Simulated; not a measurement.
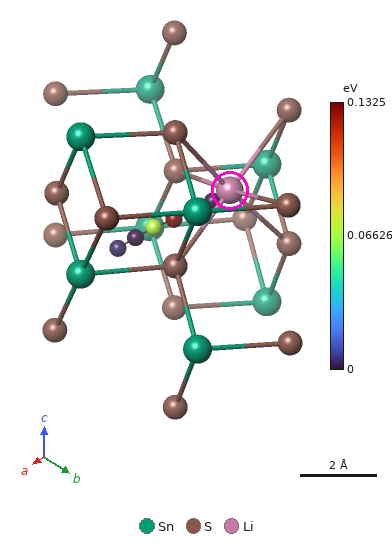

NEB run on a defect cell of composition LiSn4S8 (13 atoms in the cell). Images are numbered from 0 (start) to 6 (end). The start is drawn whole; smaller spheres mark the moving atoms (Li) in the later images, joined by lines and coloured by the energy of the image relative to the start. Style: ball-and-stick. Shown: the atoms within 5.4 Å of the middle of the path, slightly off an axis. The moving atom is ringed, with any periodic copies. Bonds to atoms that aren't drawn are left out.

The calculation used DFT PBE, scalar-relativistic, plane waves, PAW.

Input
```yaml
crystal:
  lattice:
    - [0.0, 0.0, -6.8276762004]
    - [7.406249828, 0.0, 0.0]
    - [-3.703124914, -6.4140004978, 0.0]
  atoms:
    - { symbol: Sn, position: [0.0001770896, 0.0002789767, 0.4998441212] }
    - { symbol: Sn, position: [4.83164e-05, 0.4993628907, 0.4996087936] }
    - { symbol: Sn, position: [-4.83164e-05, 2.07509e-05, 0.0001558788] }
    - { symbol: Sn, position: [-0.0002771019, 0.4999792491, 0.0003951331] }
    - { symbol: S, position: [0.7781595776, 0.8385796034, 0.1621269905] }
    - { symbol: S, position: [0.7781931592, 0.3229844333, 0.1615671886] }
    - { symbol: S, position: [0.7779259601, 0.8383913993, 0.6762410849] }
    - { symbol: S, position: [0.7840305338, 0.3322472426, 0.6659352518] }
    - { symbol: S, position: [0.2220302754, 0.1611925317, 0.3235779191] }
    - { symbol: S, position: [0.215926407, 0.6680183986, 0.3346961013] }
    - { symbol: S, position: [0.2217914161, 0.1606769859, 0.8374529612] }
    - { symbol: S, position: [0.2217757365, 0.6769631235, 0.8381498877] }
    - { symbol: Li, position: [0.4994890226, -0.0101969899, -0.0136562126] }
basis:
  ecutwfc: 420
  xc_grid: 2
kpoints:
  mp_grid: { grid: [2, 2, 2], shift: [0.0, 0.0, 0.0] }
hamiltonian:
  xc: pbe
scf:
  occupations: { method: gaussian, width: 0.02 }
output:
  forces: true
neb:
  images: 5
  f_tol: 0.05
  max_iterations: 70
  order_check: false
  final_atoms:
    - { symbol: Sn, position: [0.0002771019, 2.07509e-05, 0.4996048669] }
    - { symbol: Sn, position: [4.83164e-05, 0.4999792491, 0.4998441212] }
    - { symbol: Sn, position: [-4.83164e-05, 0.0006371093, 0.0003912064] }
    - { symbol: Sn, position: [-0.0001770896, 0.4997210233, 0.0001558788] }
    - { symbol: S, position: [0.784073593, 0.8319816014, 0.1653038987] }
    - { symbol: S, position: [0.7779697246, 0.3388074683, 0.1764220809] }
    - { symbol: S, position: [0.7782242635, 0.8230368765, 0.6618501123] }
    - { symbol: S, position: [0.7782085839, 0.3393230141, 0.6625470388] }
    - { symbol: S, position: [0.2218068408, 0.1770155667, 0.3384328114] }
    - { symbol: S, position: [0.2218404224, 0.6614203966, 0.3378730095] }
    - { symbol: S, position: [0.2159694662, 0.1677527574, 0.8340647482] }
    - { symbol: S, position: [0.2220740399, 0.6616086007, 0.8237589151] }
    - { symbol: Li, position: [0.5005109774, -0.4898030101, -0.4863437874] }
```

Run as
```bash
dft run input.yaml --threads 4 --pin off --max-ram 8192MiB --backend cpu --events-out ev --progress --plain --runs-dir out
```

**What moves, how far, and at what cost in energy?**

The Li atom travels furthest, 3.53 Å from end to end, along [0 −1 −1], on a straight line. At the highest image its nearest neighbour (S) is 2.26 Å away, against 2.75 Å at the start, and the surrounding atoms stand up to 0.10 Å off the mean of their end positions. The barrier is about 0.133 eV in both directions, with image 3 at the top; the ends have the same energy. The band is converged.

Limits of the set-up: the cell has an odd number of electrons but was run without spin polarisation; the k-point mesh may be coarse for a cell with partly filled bands; the periodic images lie only 6.8 Å apart, so the values are limited by the cell's size.

Cost: 2.5 min on 4 threads of Arm Neoverse V1, with other jobs on the host, peak memory 1.6 GiB.
